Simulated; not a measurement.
**Single-point calculation of AlN**

AlN (P6₃mc, 36 atoms in the cell), computed with DFT PBEsol, scalar-relativistic, plane waves, PAW, no spin polarisation.

The structure derives from a Materials Project entry. It belongs to a series of runs on one base structure; here: the perfect crystal in a cell of 36 atoms. Figures and captions count atoms from 1; the log counts them from 0 in places.

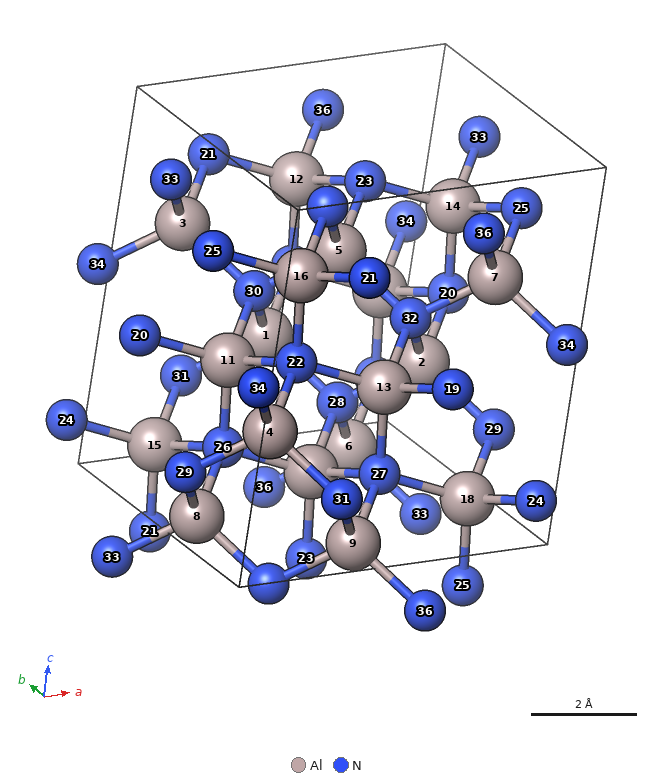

Fig. 1: The structure (ball-and-stick view of the cell of the calculation, seen at an oblique angle; bonded neighbours outside the cell are drawn too; atoms are numbered from 1 in the order of the input). An atom can appear more than once, as a periodic image.

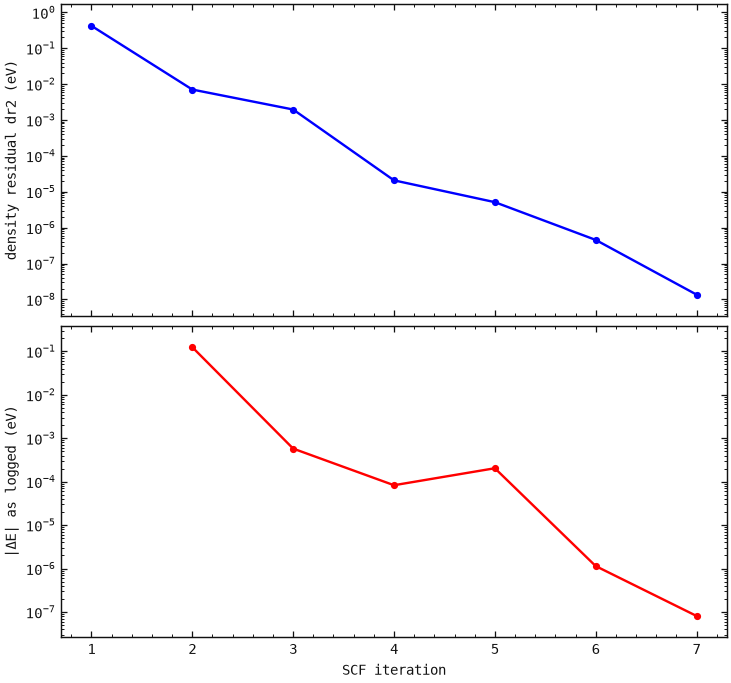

Fig. 2: Convergence of the self-consistent field: density residual dr2 and size of the energy change against the SCF iteration. The residual falls at every step.

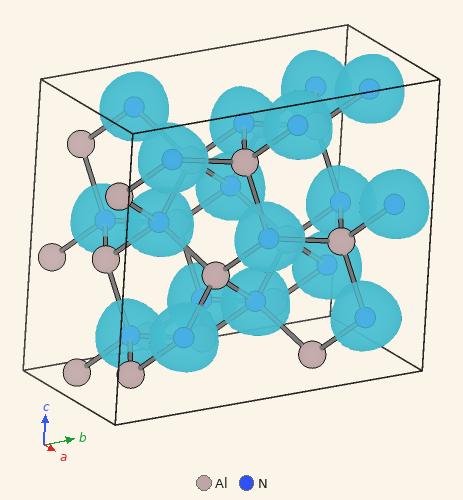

Fig. 3: Isosurface of the valence electron density at 0.8 e/Å³ (cyan), seen slightly off an axis. Sticks mark near contacts. The outline is the calculation cell. At this value the density breaks into separate islands; it holds about 50 % of the electrons treated as valence. It is pinched off along the Al–N (1.89 Å) contacts. On the grid the lowest density along these lines, outside the cores, is 0.56 e/Å³ (Al–N, 1.89 Å). The plotted fields are those of the smooth pseudo-waves, so they aren't physical inside the PAW spheres.

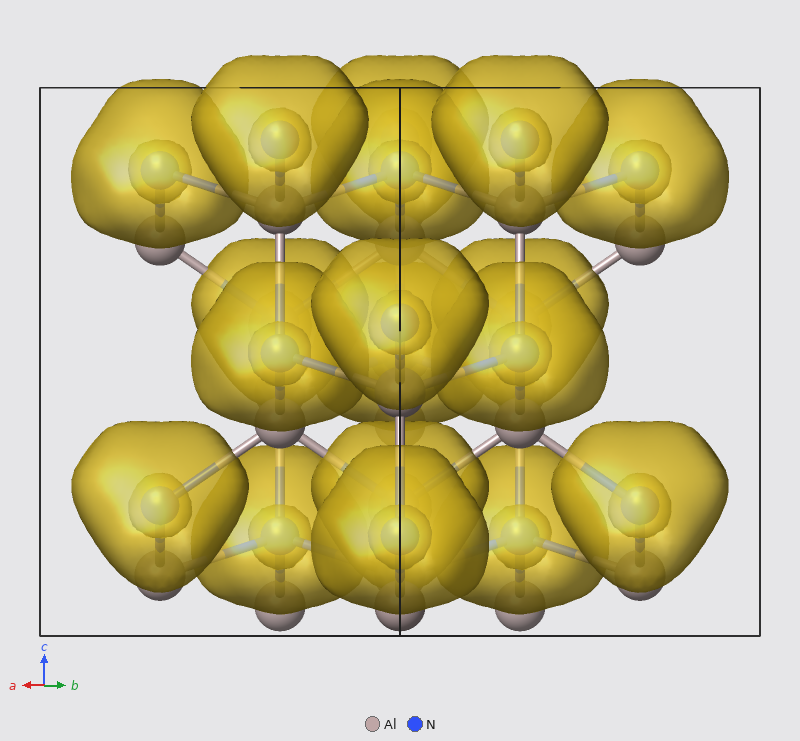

Fig. 4: Isosurface of the ELF at 0.65 (yellow), seen along [110]. Core shells and regions of very low density are left out. Sticks mark near contacts. The outline is the calculation cell. Along the contacts the grid gives the following. Al–N (1.89 Å): the ELF peaks at about 0.90 between the atoms, which marks a polar covalent bond.

The input that produced these results follows, with the program's output.

Input file
```yaml
crystal:
  lattice:
    - [-4.670671141, 2.6966132406, 4.9836450382]
    - [0.0, -5.3932264812, 4.9836450382]
    - [4.670671141, 2.6966132406, 4.9836450382]
  atoms:
    - { symbol: Al, position: [0.3885628536, 0.7218961869, 0.3885628536] }
    - { symbol: Al, position: [0.7218961869, 0.3885628536, 0.3885628536] }
    - { symbol: Al, position: [0.0552295203, 0.7218961869, 0.7218961869] }
    - { symbol: Al, position: [0.0552295203, 0.0552295203, 0.3885628536] }
    - { symbol: Al, position: [0.3885628536, 0.3885628536, 0.7218961869] }
    - { symbol: Al, position: [0.7218961869, 0.7218961869, 0.0552295203] }
    - { symbol: Al, position: [0.7218961869, 0.0552295203, 0.7218961869] }
    - { symbol: Al, position: [0.0552295203, 0.3885628536, 0.0552295203] }
    - { symbol: Al, position: [0.3885628536, 0.0552295203, 0.0552295203] }
    - { symbol: Al, position: [0.7774517425, 0.7774517425, 0.4441184092] }
    - { symbol: Al, position: [0.1107850758, 0.4441184092, 0.4441184092] }
    - { symbol: Al, position: [0.4441184092, 0.7774517425, 0.7774517425] }
    - { symbol: Al, position: [0.4441184092, 0.1107850758, 0.4441184092] }
    - { symbol: Al, position: [0.7774517425, 0.4441184092, 0.7774517425] }
    - { symbol: Al, position: [0.1107850758, 0.7774517425, 0.1107850758] }
    - { symbol: Al, position: [0.1107850758, 0.1107850758, 0.7774517425] }
    - { symbol: Al, position: [0.4441184092, 0.4441184092, 0.1107850758] }
    - { symbol: Al, position: [0.7774517425, 0.1107850758, 0.1107850758] }
    - { symbol: "N", position: [0.5158815908, 0.8492149242, 0.5158815908] }
    - { symbol: "N", position: [0.8492149242, 0.5158815908, 0.5158815908] }
    - { symbol: "N", position: [0.1825482575, 0.8492149242, 0.8492149242] }
    - { symbol: "N", position: [0.1825482575, 0.1825482575, 0.5158815908] }
    - { symbol: "N", position: [0.5158815908, 0.5158815908, 0.8492149242] }
    - { symbol: "N", position: [0.8492149242, 0.8492149242, 0.1825482575] }
    - { symbol: "N", position: [0.8492149242, 0.1825482575, 0.8492149242] }
    - { symbol: "N", position: [0.1825482575, 0.5158815908, 0.1825482575] }
    - { symbol: "N", position: [0.5158815908, 0.1825482575, 0.1825482575] }
    - { symbol: "N", position: [0.5714371464, 0.5714371464, 0.2381038131] }
    - { symbol: "N", position: [0.9047704797, 0.2381038131, 0.2381038131] }
    - { symbol: "N", position: [0.2381038131, 0.5714371464, 0.5714371464] }
    - { symbol: "N", position: [0.2381038131, 0.9047704797, 0.2381038131] }
    - { symbol: "N", position: [0.5714371464, 0.2381038131, 0.5714371464] }
    - { symbol: "N", position: [0.9047704797, 0.5714371464, 0.9047704797] }
    - { symbol: "N", position: [0.9047704797, 0.9047704797, 0.5714371464] }
    - { symbol: "N", position: [0.2381038131, 0.2381038131, 0.9047704797] }
    - { symbol: "N", position: [0.5714371464, 0.9047704797, 0.9047704797] }
basis:
  ecutwfc: 420
  xc_grid: 2
kpoints:
  mp_grid: { grid: [2, 2, 2], shift: [0.5, 0.5, 0.5] }
hamiltonian:
  xc: pbesol
scf:
  occupations: { method: gaussian, width: 0.02 }
output:
  forces: true
  stress: true
  eigenvalues: true
  write_density: true
  write_potential: true
  elf: true
  volumetric_format: npy
```

Command:
```bash
dft run input.yaml --threads 8 --pin off --max-ram 16384MiB --backend cpu --events-out ev --progress --plain --runs-dir out
```

What the program printed
```
Engine: dft, x86_64-unknown-linux-gnu
Pseudopotentials: kind: paw
Pseudopotential: Al, paw, valence charge 3, recommended cutoff 420 eV (normal), Al.paw
Pseudopotential: N, paw, valence charge 5, recommended cutoff 420 eV (normal), N.paw
Functional definition: PBEsol
  exchange = pbesol_x
  correlation = pbesol_c
Crystal: 36 atoms, lattice volume = 376.614 Å³
Basis set: ecut = 420 eV, 7361 PW (Γ), exchange–correlation on 100×100×100 points (8 copies of the dense FFT grid, shifted against one another)
Bands: 108, of which v1, the nominal top of the filled ones, is band 72 counted from 1 (71 counted from 0)
Symmetry: 54 space group operations
Space group: P63mc (ITA 186), of the structure as read, at distance tolerance 7.2e-5 Å
k-points: 2 of 8 (time reversal used)
Non-local potential: Al, projectors of the file, l = 0: 2, l = 1: 2, l = 2: 1
Non-local potential: N, projectors of the file, l = 0: 2, l = 1: 2, l = 2: 1
PAW form: soft (Blöchl's): semilocal exchange-correlation on the pseudo side does not see the compensation charge
PAW frozen core: Al, regenerated for the run's functional, and the local potential with it (the file was generated under x = pbe(κ = 0.804, μ = 0.2195149727645171), c = pbe(β = 0.06672455060314922))
PAW frozen core: N, regenerated for the run's functional, and the local potential with it (the file was generated under x = pbe(κ = 0.804, μ = 0.2195149727645171), c = pbe(β = 0.06672455060314922))
PAW one-centre angular grid: Al, 110 points (default); XC on 64 Gauss nodes
PAW one-centre angular grid: N, 110 points (default); XC on 64 Gauss nodes
Initial density: superposition of atomic densities (neutral atoms: chi_scale 0, normalization atom), corrected by the library's trained network
Initial wavefunctions: pseudopotential atomic-orbital guess
Functional: x = pbesol(κ = 0.804, μ = 0.12345679012345678), c = pbesol(β = 0.046)
SCF iter   1: F=—  HF=-16307.363912 eV  |F-HF|=—  |Δ(HF+E_count)|=         —  Δρ=1.03e-2  dr2=4.21e-1  ethr=1.77e-3  ⟨swp⟩=6.0  Hψ=973  notcnv=0  defer=16
preconditioner: auto → Resta (q_TF=auto, 2.324 Å⁻¹)  ε∞=4.1  [insulator: Δε(μ)=5.017 eV  Ē_g=12.941 eV  σ=0.020 eV  W_gap=1.00  n_scr=86 (ndim 8)  ℏωp=23.0 eV  f_vac=0.000  D(μ)=0.00/eV (n_scr^D=0)  ε∞_Penn≈4.1]
SCF iter   2: F=—  HF=-16307.238963 eV  |F-HF|=—  |Δ(HF+E_count)|=   1.25e-1  Δρ=1.55e-3  dr2=7.06e-3  ethr=2.92e-4  ⟨swp⟩=2.0  Hψ=344  notcnv=0  defer=59
SCF iter   3: F=—  HF=-16307.238384 eV  |F-HF|=—  |Δ(HF+E_count)|=   5.78e-4  Δρ=8.51e-4  dr2=1.96e-3  ethr=4.90e-6  ⟨swp⟩=1.0  Hψ=157  notcnv=0  defer=59
SCF iter   4: F=—  HF=-16307.238302 eV  |F-HF|=—  |Δ(HF+E_count)|=   8.29e-5  Δρ=8.69e-5  dr2=2.08e-5  ethr=1.36e-6  ⟨swp⟩=2.0  Hψ=295  notcnv=0  defer=59
SCF iter   5: F=—  HF=-16307.238505 eV  |F-HF|=—  |Δ(HF+E_count)|=   2.04e-4  Δρ=3.96e-5  dr2=5.13e-6  ethr=1.44e-8  ⟨swp⟩=2.0  Hψ=287  notcnv=0  defer=59
SCF iter   6: F=—  HF=-16307.238504 eV  |F-HF|=—  |Δ(HF+E_count)|=   1.14e-6  Δρ=1.31e-5  dr2=4.55e-7  ethr=3.56e-9  ⟨swp⟩=2.0  Hψ=297  notcnv=0  defer=59
SCF iter   7: F=-16307.238504 eV  HF=-16307.238504 eV  |F-HF|=3.12e-9  |Δ(HF+E_count)|=   8.10e-8  Δρ=2.11e-6  dr2=1.36e-8  ethr=6.94e-11  ⟨swp⟩=18.5  Hψ=1596  notcnv=0
SCF 1 converged in 7 iterations: F = -16307.238504 eV  dr2 = 1.36e-8
  greatest PAW one-centre occupation: 0.785 electrons in one spin orbital (limit 2), on the N atom at site 26 (counted from 0), in its partial waves of l = 0
SCF converged after 7 iterations
Free energy (F): -16307.238504 eV
Harris-Foulkes:  -16307.238504 eV  (|F-HF|=3.12e-9)
Internal energy: -16307.238504 eV  (E = F + TS)
E sigma→0 (E₀):  -16307.238504 eV
Fermi energy:    9.394987 eV
--- Per-component energies (eV) ---
  E_band       = 256.790828
  E_kinetic    = 2857.592568
  E_local      = -4015.732799  (includes V_loc(G=0)·N_el)
  E_nonlocal   = 1001.374618
  E_hartree    = 1383.613339
  E_xc         = -1812.427138
  E_vxc        = -1934.364496  (∫ρ·V_xc dr)
  E_paw        = -10399.312667  (= ΣΔE_a)
  E_vpaw       = -419.305554  (= ΣTr[D̂ρ^β])
  E_aug_tail   = 0.001690  (compensation charges beyond the density's cutoff)
  E_ewald      = -5323.198396
  E_core_change = 0.850281  (= ΣΔE_core)
  E_smearing   = -0.000000  (= −TS)
  E_closure    = 0.000000  (closes the sum)
  Σ components = -16307.238504   (vs F -16307.238504, Δ=0.00e0)
--- Forces (eV/Å), atoms counted from 1 ---
  atom   1  Al     0.00000000     0.00000000    -0.00280714
  atom   2  Al    -0.00000000     0.00000000    -0.00280714
  atom   3  Al     0.00000000     0.00000000    -0.00280714
  atom   4  Al    -0.00000000     0.00000000    -0.00280714
  atom   5  Al     0.00000000     0.00000000    -0.00280714
  atom   6  Al    -0.00000000     0.00000000    -0.00280714
  atom   7  Al    -0.00000000     0.00000000    -0.00280714
  atom   8  Al    -0.00000000     0.00000000    -0.00280714
  atom   9  Al     0.00000000     0.00000000    -0.00280714
  atom  10  Al    -0.00000000    -0.00000000    -0.00326424
  atom  11  Al    -0.00000000     0.00000000    -0.00326424
  atom  12  Al    -0.00000000    -0.00000000    -0.00326424
  atom  13  Al     0.00000000    -0.00000000    -0.00326424
  atom  14  Al    -0.00000000    -0.00000000    -0.00326424
  atom  15  Al    -0.00000000    -0.00000000    -0.00326424
  atom  16  Al    -0.00000000    -0.00000000    -0.00326424
  atom  17  Al    -0.00000000    -0.00000000    -0.00326424
  atom  18  Al    -0.00000000    -0.00000000    -0.00326424
  atom  19  N      0.00000000     0.00000000     0.00360483
  atom  20  N      0.00000000     0.00000000     0.00360483
  atom  21  N      0.00000000     0.00000000     0.00360483
  atom  22  N      0.00000000     0.00000000     0.00360483
  atom  23  N      0.00000000     0.00000000     0.00360483
  atom  24  N      0.00000000     0.00000000     0.00360483
  atom  25  N      0.00000000     0.00000000     0.00360483
  atom  26  N      0.00000000     0.00000000     0.00360483
  atom  27  N      0.00000000     0.00000000     0.00360483
  atom  28  N     -0.00000000    -0.00000000     0.00246912
  atom  29  N     -0.00000000    -0.00000000     0.00246912
  atom  30  N     -0.00000000     0.00000000     0.00246912
  atom  31  N     -0.00000000     0.00000000     0.00246912
  atom  32  N     -0.00000000    -0.00000000     0.00246912
  atom  33  N     -0.00000000    -0.00000000     0.00246912
  atom  34  N     -0.00000000    -0.00000000     0.00246912
  atom  35  N     -0.00000000    -0.00000000     0.00246912
  atom  36  N     -0.00000000    -0.00000000     0.00246912
  max |Σ_I F_I| component: 2.31e-5 eV/Å
--- Stress (GPa, compression-positive) ---
       -0.001788       0.000000       0.000000
        0.000000      -0.001788      -0.000000
        0.000000      -0.000000       0.010264
  P = ⅓ Tr σ = 0.0022 GPa (0.022 kbar)
--- Band table (eV) ---
  k-point 0: bands = ["-7.8726", "-6.8368", "-6.8368", "-6.8368", "-6.3775", "-6.3769", "-6.3769", "-6.3769", "-6.0057", "-6.0057", "-6.0057", "-5.5590", "-5.5590", "-5.5590", "-5.5590", "-5.4394", "-5.4394", "-5.4394", "1.8033", "2.0892", "2.0892", "2.0892", "2.2667", "2.2667", "2.2667", "2.4203", "2.4203", "2.4627", "2.4627", "2.4627", "2.5658", "2.5658", "2.5658", "2.5658", "2.8507", "2.8507", "2.8507", "3.6502", "3.6502", "3.6502", "4.0552", "4.0552", "4.9926", "4.9926", "4.9926", "5.1934", "5.1934", "5.1934", "5.5476", "5.5476", "5.5476", "5.5476", "5.6001", "5.6001", "5.6001", "5.8205", "5.8503", "5.8503", "5.8503", "5.9324", "5.9324", "5.9324", "6.1879", "6.1879", "6.1879", "6.2546", "6.2546", "6.4518", "6.4518", "6.4518", "6.7172", "6.7172", "12.1026", "12.5884", "12.5884", "12.5884", "12.7834", "12.7834", "13.0252", "13.0252", "13.0252", "13.1210", "13.1210", "13.1210", "13.5770", "13.5770", "13.5770", "13.7008", "15.0620", "15.0620", "15.0620", "15.1091", "15.1091", "15.5673", "15.5673", "15.5673", "15.5673", "16.1587", "16.1587", "16.1587", "16.7923", "16.7923", "16.7923", "17.1895", "17.1895", "17.1895", "17.1909", "18.0243"]
  k-point 1: bands = ["-7.7363", "-7.1549", "-6.9287", "-6.9287", "-6.6541", "-6.1834", "-6.1834", "-6.0081", "-5.8758", "-5.8758", "-5.7958", "-5.7732", "-5.7732", "-5.6539", "-5.6539", "-5.5049", "-5.3665", "-5.3665", "1.2984", "1.4928", "1.7546", "1.7546", "1.9939", "1.9939", "1.9955", "1.9955", "2.1488", "2.3102", "2.3102", "2.9346", "2.9346", "2.9880", "3.4118", "3.4118", "3.6782", "3.6782", "3.9880", "4.1739", "4.1739", "4.2350", "4.2350", "4.2888", "4.2888", "4.4475", "4.6119", "4.6119", "4.7520", "5.0922", "5.0922", "5.0999", "5.4508", "5.4561", "5.4616", "5.4616", "5.6565", "5.6565", "5.7166", "5.7166", "5.7827", "5.8257", "5.8836", "5.8836", "5.9678", "6.0881", "6.0986", "6.2178", "6.2178", "6.3481", "6.4863", "6.4863", "6.7200", "6.8210", "11.9690", "12.4693", "12.6763", "12.6763", "12.8018", "12.9145", "12.9145", "13.4561", "13.4561", "13.4831", "13.4919", "13.4919", "14.1066", "14.1066", "14.1558", "14.1558", "14.2038", "14.6554", "15.6112", "15.6112", "15.8201", "15.8201", "15.9553", "15.9553", "16.0014", "16.0373", "16.2230", "16.2230", "16.2408", "16.3708", "16.4272", "16.4272", "16.4993", "16.6821", "16.8685", "16.8685"]
```

Results in brief

- outcome: converged
- space group (tolerance 0.01 Å): P6₃mc (186)
- electrons treated: 144
- free energy: −16307.2385 eV
- Fermi energy: 9.395 eV
- gap on the k-point mesh: 5.15 eV
- pressure: 0.00 GPa
- largest force (length of the vector): 0.004 eV/Å
- hardware: 8 threads of INTEL XEON PLATINUM @ 2.30GHz (Emerald Rapids), 24 GiB of memory available, shared host
- wall time: 1.2 s (CPU time 7.3 s)
- peak memory: 0.76 GiB
